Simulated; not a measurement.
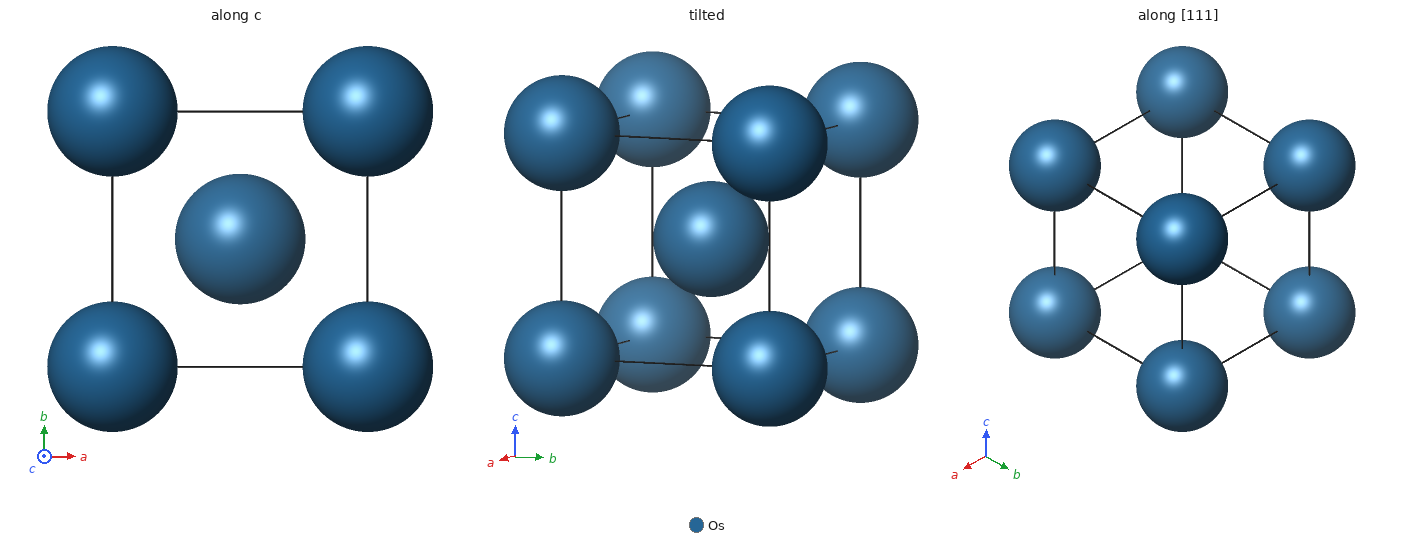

The figure gives a spheres-only picture of the atoms, viewed along the c axis, slightly off an axis and along [111]. The parallelepiped is the conventional unit cell.

Cell parameters: a = 3.061 Å, b = 3.061 Å, c = 3.061 Å, α = 90.00°, β = 90.00°, γ = 90.00°.

> Count the atoms in the cell.

2 (osmium), counting shared atoms by their share.

> Identify the Bravais lattice.

Body-centred cubic.

> State the space group and its number.

Im-3m (No. 229), with Os on 2a.

> Which prototype does it follow?

Body-centred cubic (W type).

The cell started as a structure listed in the Materials Project, with elements exchanged, so it need not be a known form of the compound. The geometry comes from a coarse first relaxation with DFT PBEsol, scalar-relativistic, plane waves, PAW.

The PBEsol cell relaxation behind this took 3.6 s on one thread (processor not recorded). The program was a development build.
